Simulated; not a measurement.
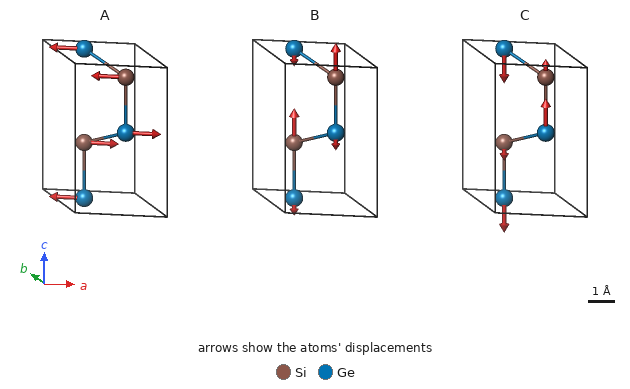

Three optical modes of a crystal of SiGe relaxed at 22 GPa at the zone centre, in no order (one member of each degenerate set). Displacements are drawn as red arrows; their common scale and sign are arbitrary. A ball-and-stick model of the cell of the calculation, seen slightly off an axis.

All numbers below come from DFT PBEsol, scalar-relativistic, plane waves, PAW. (plane-wave cutoff 420 eV; k-point mesh 12 × 12 × 8; occupations gaussian; smearing width 0.01 eV; target pressure 22 GPa; no spin polarisation)

Q: Rank the modes by frequency, softest first.

A: A (22i cm⁻¹), C (265 cm⁻¹), B (486 cm⁻¹). A, E₂: All motion is along a; atoms of one kind move against one another, with no net shift of any sublattice; the Ge–Si bond lengths don't change to first order, so for these it is a bending, tilting or sliding motion; the kinetic energy is shared as Ge 73 %, Si 27 %. C, B₁: All motion is along c; atoms of one kind move against one another, with no net shift of any sublattice; the kinetic energy is shared as Ge 94 %, Si 6 %. B, A₁: The Si sublattice moves against the Ge sublattice, along c; it stretches short Ge–Si bonds (2.26 Å); the kinetic energy is shared as Si 72 %, Ge 28 %. The crystal is metallic in this run.

Timing: the PBEsol phonon run behind this needed 2.7 min of wall time on one thread of Intel Xeon Platinum 8488C (Sapphire Rapids), with a peak memory of 2 GiB. Command: `dft run input.yaml --threads 1 --pin off --max-ram 3072MiB --backend cpu --events-out ev --progress --plain --runs-dir out`. The host was shared, and the program was a development build.
